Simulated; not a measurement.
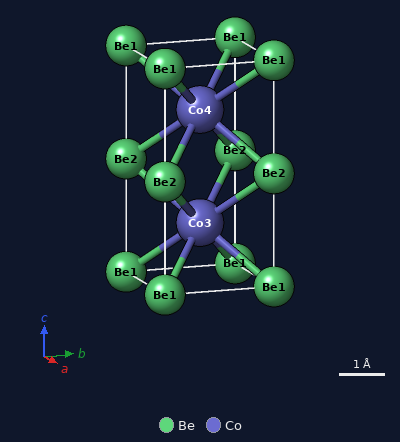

Fig. 1: The structure (ball-and-stick view of the cell of the calculation, seen slightly off an axis; atoms are numbered from 1 in the order of the input). Near neighbours in the crystal (not all of them lie inside the picture): Be has 8 Co at 2.26 Å; Co has 8 Be at 2.26 Å.

**Two runs on BeCo**

System: BeCo (Pm-3m, 4 atoms in the cell).
Method of run 1: DFT, PBE, all-electron LAPW, scalar-relativistic, spin-polarised.

The structure derives from an entry of the Crystallography Open Database. Text and figures count atoms from 1; the logs count them from 0 in places.

## Input, run 1
```yaml
crystal:
  lattice:
    - [2.606, 0.0, 0.0]
    - [0.0, 2.606, 0.0]
    - [0.0, 0.0, 5.212]
  atoms:
    - { symbol: Be, position: [0.0, 0.0, 0.0] }
    - { symbol: Be, position: [0.0, 0.0, 0.5] }
    - { symbol: Co, position: [0.5, 0.5, 0.25], spin: 0.4 }
    - { symbol: Co, position: [0.5, 0.5, 0.75], spin: -0.4 }
magnetization:
  spin_polarized: true
kpoints:
  mp_grid: { grid: [11, 11, 6] }
scf:
  occupations: { method: fermi_dirac, width: 0.05 }
  lower_state_search: "off"
hamiltonian:
  xc: pbe
  pseudopotentials: { kind: all_electron, lapw: { basis_error: 0.0005 } }
output:
  forces: true
  stress: true
  eigenvalues: true
  populations: true
```

Command:
```bash
dft run input.yaml --threads 2 --pin off --max-ram 6144MiB --backend cpu --events-out ev --progress --plain --runs-dir out
```

Hardware: 2 threads of Arm Neoverse V2, 24 GiB of memory available, shared host.

## Output, shortened to warnings, some set-up lines, iterations and results (run 1)
```
Basis set: ecut = 298.37173172666803 eV, 419 PW (Γ), exchange–correlation at level 2
Symmetry: 16 space group operations
k-points: 84 of 726
Initial density: superposition of atomic densities (chi_scale 0.1, normalization cell)
[...]
SCF iter   1: F=—  HF=-76640.245364 eV  |F-HF|=—  |Δ(HF+E_count)|=         —  Δρ=4.68e-3 (↑4.68e-3 ↓4.68e-3)  dr2=1.32e-2  dr2_m=2.92e-3  M=0.000 μB ∫|m|=0.651 μB  β_m=0.30  …
SCF iter   2: F=—  HF=-76640.229264 eV  |F-HF|=—  |Δ(HF+E_count)|=   1.61e-2  Δρ=6.56e-3 (↑6.56e-3 ↓6.56e-3)  dr2=5.69e-2  dr2_m=3.13e-3  M=0.000 μB ∫|m|=0.599 μB  β_m=0.30  …
SCF iter   3: F=—  HF=-76640.169145 eV  |F-HF|=—  |Δ(HF+E_count)|=   6.01e-2  Δρ=2.54e-3 (↑2.54e-3 ↓2.54e-3)  dr2=1.82e-3  dr2_m=1.52e-3  M=0.000 μB ∫|m|=0.602 μB  β_m=0.30  …
SCF iter   4: F=—  HF=-76640.163548 eV  |F-HF|=—  |Δ(HF+E_count)|=   5.60e-3  Δρ=1.88e-3 (↑1.88e-3 ↓1.88e-3)  dr2=5.46e-4  dr2_m=1.05e-3  M=0.000 μB ∫|m|=0.588 μB  β_m=0.30  …
SCF iter   5: F=—  HF=-76640.164374 eV  |F-HF|=—  |Δ(HF+E_count)|=         —  Δρ=1.58e-3 (↑1.58e-3 ↓1.58e-3)  dr2=2.41e-4  dr2_m=7.68e-4  M=0.000 μB ∫|m|=0.574 μB  β_m=0.30  …
[... 12 lines ...]
SCF iter  18: F=—  HF=-76640.167255 eV  |F-HF|=—  |Δ(HF+E_count)|=   1.65e-6  Δρ=5.52e-6 (↑5.52e-6 ↓5.52e-6)  dr2=4.22e-9  dr2_m=8.38e-9  M=0.000 μB ∫|m|=0.284 μB  β_m=0.80  …
SCF iter  19: F=-76640.167255 eV  HF=-76640.167255 eV  |F-HF|=2.74e-8  |Δ(HF+E_count)|=   2.61e-7  Δρ=1.90e-6 (↑1.90e-6 ↓1.90e-6)  dr2=8.28e-10  dr2_m=9.32e-10  M=0.000 μB …
SCF iter  20: F=-76640.167255 eV  HF=-76640.167255 eV  |F-HF|=5.68e-10  |Δ(HF+E_count)|=   7.88e-8  Δρ=5.52e-7 (↑5.52e-7 ↓5.52e-7)  dr2=5.51e-11  dr2_m=8.62e-11  M=0.000 μB …
SCF iter  21: F=-76640.167255 eV  HF=-76640.167255 eV  |F-HF|=6.40e-10  |Δ(HF+E_count)|=  4.80e-10  Δρ=1.77e-7 (↑1.77e-7 ↓1.77e-7)  dr2=4.59e-11  dr2_m=1.19e-12  M=0.000 μB …
SCF 1 converged in 21 iterations: F = -76640.167255 eV  dr2 = 4.59e-11
SCF converged after 21 iterations
Magnetization: 0.0000 μB (21.0000 up, 21.0000 down)
Absolute magnetization: 0.2852 μB (∫|ρ↑−ρ↓|)
Spin contamination: 0.0399 ħ² per cell (⟨S²⟩ above its minimum at these occupations)
Per-site moments (μB) at R_I (Å): [(0.0, 0.9538621880485938), (0.0, 0.9538621880485938), (0.135399059566776, 1.302999980583786), (-0.135399059566776, 1.302999980583786)]
Free energy (F): -76640.167255 eV
Harris-Foulkes:  -76640.167255 eV  (|F-HF|=6.40e-10)
Internal energy: -76640.126884 eV  (E = F + TS)
E sigma→0 (E₀):  -76640.147070 eV
Entropy (-TS):   -0.040372 eV (-10.093 meV/atom)
Fermi energy:    14.817630 eV
--- Per-component energies (eV) ---
  E_band       = -892.575331
  E_kinetic    = 77760.718117
  E_xc         = -3409.044616
  E_electrostatic = -150991.800385  (all electrons and nuclei)
  E_smearing   = -0.040372  (= −TS)
  E_closure    = 0.000000  (closes the sum)
  E_atoms      = -76614.939954  (free atoms, spherical and without spin; not in F)
  Σ components = -76640.167255   (vs F -76640.167255, Δ=0.00e0)
  Basis errors (estimates in eV, not in F): energy 9.1e-5 per atom: plane waves 6.9e-5 (5.0e-5 summed), levels above the bands 8.3e-65, relativity 2.4e-9, radial functions 2.2e-5, core shells 2.4e-10; eigenvalues (radial functions only) 1.6e-6; not estimated: angular momenta, meshes, grids; target …
--- Forces (eV/Å), atoms counted from 1 ---
  atom   1  Be    -0.00000000     0.00000000     0.00000000
  atom   2  Be    -0.00000000     0.00000000     0.00000000
  atom   3  Co     0.00000000     0.00000000     0.00000000
  atom   4  Co     0.00000000     0.00000000     0.00000000
  max |Σ_I F_I| component: 1.55e-30 eV/Å
--- Stress (GPa, compression-positive) ---
       -3.357777       0.000000       0.000000
        0.000000      -3.357777       0.000000
        0.000000       0.000000      -3.237359
  P = ⅓ Tr σ = -3.3176 GPa (-33.176 kbar)
--- Löwdin populations: 4 sites ---
  site symbol       q [e]    m [muB]
     0     Be      3.0525     0.0000
     1     Be      3.0525     0.0000
     2     Co     27.2015     0.1336
     3     Co     27.2015    -0.1336
  spilling = 0.024065 (of n_electrons = 62.000000)
```

Run 2 used a changed input.

## The two runs side by side

```csv
quantity,run 1,run 2
outcome,converged,converged
free energy per atom (eV),−19160.0418,−19160.0461
"energy per atom, smearing taken to zero (eV)",−19160.0368,−19160.0420
net moment of the cell (μB),0.00,0.80
absolute moment of the cell (μB),0.29,0.94
pressure (GPa),−3.32,−2.91
largest force (eV/Å),0.000,0.000
SCF iterations,21,12
irreducible k-points,84,84
plane waves at Γ,419,419
wall time (shared host),29 s,34 s
```

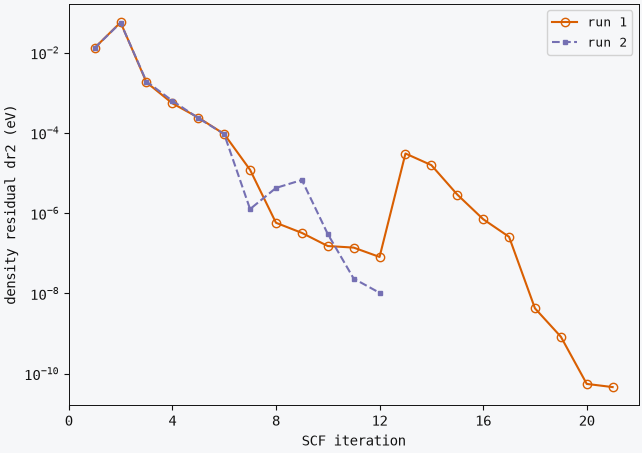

Fig. 2: Convergence of the two runs: density residual dr2 against the SCF iteration. Run 1 takes 21 iterations in all, and run 2 takes 12.

What was changed in the input?

The change (lines with − go, lines with + come):
```diff
-    - { symbol: Co, position: [0.5, 0.5, 0.75], spin: -0.4 }
+    - { symbol: Co, position: [0.5, 0.5, 0.75], spin: 0.4 }
```

With the same functional and potentials, run 2 lies 4.3 meV per atom lower. The net moment of the cell goes from 0.00 to 0.80 μB. The pressure goes from −3.32 to −2.91 GPa. The SCF takes 12 iterations against 21.

## Output, shortened to warnings, some set-up lines, iterations and results (run 2)
```
Basis set: ecut = 298.37173172666803 eV, 419 PW (Γ), exchange–correlation at level 2
Symmetry: 32 space group operations
k-points: 84 of 726
Initial density: superposition of atomic densities (chi_scale 0.1, normalization cell)
[...]
SCF iter   1: F=—  HF=-76640.263723 eV  |F-HF|=—  |Δ(HF+E_count)|=         —  Δρ=4.54e-3 (↑2.95e-3 ↓4.54e-3)  dr2=1.31e-2  dr2_m=5.79e-4  M=0.751 μB ∫|m|=0.828 μB  β_m=1.00  …
SCF iter   2: F=—  HF=-76640.249827 eV  |F-HF|=—  |Δ(HF+E_count)|=   1.39e-2  Δρ=5.94e-3 (↑5.53e-3 ↓5.94e-3)  dr2=5.58e-2  dr2_m=1.62e-4  M=0.704 μB ∫|m|=0.814 μB  β_m=0.30  …
SCF iter   3: F=—  HF=-76640.189462 eV  |F-HF|=—  |Δ(HF+E_count)|=   6.04e-2  Δρ=1.61e-3 (↑1.61e-3 ↓1.21e-3)  dr2=1.91e-3  dr2_m=8.17e-5  M=0.749 μB ∫|m|=0.861 μB  β_m=1.00  …
SCF iter   4: F=—  HF=-76640.184045 eV  |F-HF|=—  |Δ(HF+E_count)|=         —  Δρ=8.87e-4 (↑8.87e-4 ↓4.93e-4)  dr2=6.30e-4  dr2_m=5.63e-5  M=0.765 μB ∫|m|=0.888 μB  β_m=1.00  …
SCF iter   5: F=—  HF=-76640.184227 eV  |F-HF|=—  |Δ(HF+E_count)|=   1.83e-4  Δρ=5.79e-4 (↑5.79e-4 ↓3.84e-4)  dr2=2.34e-4  dr2_m=3.25e-5  M=0.779 μB ∫|m|=0.907 μB  β_m=1.00  …
SCF iter   6: F=—  HF=-76640.184325 eV  |F-HF|=—  |Δ(HF+E_count)|=   9.76e-5  Δρ=3.57e-4 (↑3.57e-4 ↓1.63e-4)  dr2=9.33e-5  dr2_m=1.06e-5  M=0.787 μB ∫|m|=0.918 μB  β_m=1.00  …
SCF iter   7: F=—  HF=-76640.184318 eV  |F-HF|=—  |Δ(HF+E_count)|=   6.65e-6  Δρ=1.58e-4 (↑1.28e-4 ↓1.58e-4)  dr2=1.26e-6  dr2_m=5.89e-6  M=0.793 μB ∫|m|=0.927 μB  β_m=0.30  …
SCF iter   8: F=—  HF=-76640.184323 eV  |F-HF|=—  |Δ(HF+E_count)|=   4.18e-6  Δρ=1.45e-4 (↑1.45e-4 ↓8.65e-5)  dr2=4.24e-6  dr2_m=3.69e-6  M=0.793 μB ∫|m|=0.927 μB  β_m=0.56  …
SCF iter   9: F=—  HF=-76640.184342 eV  |F-HF|=—  |Δ(HF+E_count)|=   1.95e-5  Δρ=1.66e-4 (↑7.16e-5 ↓1.66e-4)  dr2=6.69e-6  dr2_m=3.65e-6  M=0.796 μB ∫|m|=0.931 μB  β_m=0.30  …
SCF iter  10: F=—  HF=-76640.184331 eV  |F-HF|=—  |Δ(HF+E_count)|=   1.12e-5  Δρ=6.73e-5 (↑6.73e-5 ↓5.25e-5)  dr2=3.01e-7  dr2_m=1.12e-6  M=0.797 μB ∫|m|=0.933 μB  β_m=0.69  …
SCF iter  11: F=—  HF=-76640.184335 eV  |F-HF|=—  |Δ(HF+E_count)|=   4.24e-6  Δρ=5.99e-6 (↑5.42e-6 ↓5.99e-6)  dr2=2.33e-8  dr2_m=5.05e-10  M=0.802 μB ∫|m|=0.940 μB  β_m=0.63  …
SCF iter  12: F=-76640.184335 eV  HF=-76640.184335 eV  |F-HF|=1.44e-9  |Δ(HF+E_count)|=   1.53e-8  Δρ=3.09e-6 (↑3.08e-6 ↓3.09e-6)  dr2=1.03e-8  dr2_m=6.56e-11  M=0.802 μB …
SCF 1 converged in 12 iterations: F = -76640.184335 eV  dr2 = 1.03e-8
SCF converged after 12 iterations
Magnetization: 0.8017 μB (21.4008 up, 20.5992 down)
Absolute magnetization: 0.9397 μB (∫|ρ↑−ρ↓|)
Spin contamination: 0.0060 ħ² per cell (⟨S²⟩ above its minimum at these occupations)
Per-site moments (μB) at R_I (Å): [(-0.01770848119688262, 0.9538621880485938), (-0.01770848119688262, 0.9538621880485938), (0.43376375577225623, 1.302999980583786), (0.43376375577225623, 1.302999980583786)]
Free energy (F): -76640.184335 eV
Harris-Foulkes:  -76640.184335 eV  (|F-HF|=1.44e-9)
Internal energy: -76640.151610 eV  (E = F + TS)
E sigma→0 (E₀):  -76640.167973 eV
Entropy (-TS):   -0.032725 eV (-8.181 meV/atom)
Fermi energy:    14.883612 eV
--- Per-component energies (eV) ---
  E_band       = -893.037133
  E_kinetic    = 77761.026687
  E_xc         = -3409.102109
  E_electrostatic = -150992.076189  (all electrons and nuclei)
  E_smearing   = -0.032725  (= −TS)
  E_closure    = 0.000000  (closes the sum)
  E_atoms      = -76614.939954  (free atoms, spherical and without spin; not in F)
  Σ components = -76640.184335   (vs F -76640.184335, Δ=0.00e0)
  Basis errors (estimates in eV, not in F): energy 8.5e-5 per atom: plane waves 6.9e-5 (5.0e-5 summed), levels above the bands 1.1e-63, relativity 2.5e-9, radial functions 1.6e-5, core shells 2.6e-10; eigenvalues (radial functions only) 1.7e-6; not estimated: angular momenta, meshes, grids; target …
--- Forces (eV/Å), atoms counted from 1 ---
  atom   1  Be    -0.00000000    -0.00000000    -0.00000000
  atom   2  Be    -0.00000000     0.00000000     0.00000000
  atom   3  Co     0.00000000     0.00000000     0.00000000
  atom   4  Co     0.00000000     0.00000000     0.00000000
  max |Σ_I F_I| component: 3.94e-31 eV/Å
--- Stress (GPa, compression-positive) ---
       -2.899132      -0.000000       0.000000
       -0.000000      -2.899132       0.000000
        0.000000       0.000000      -2.945158
  P = ⅓ Tr σ = -2.9145 GPa (-29.145 kbar)
--- Löwdin populations: 4 sites ---
  site symbol       q [e]    m [muB]
     0     Be      3.0549    -0.0072
     1     Be      3.0549    -0.0072
     2     Co     27.1972     0.4329
     3     Co     27.1972     0.4329
  spilling = 0.024126 (of n_electrons = 62.000000)
```
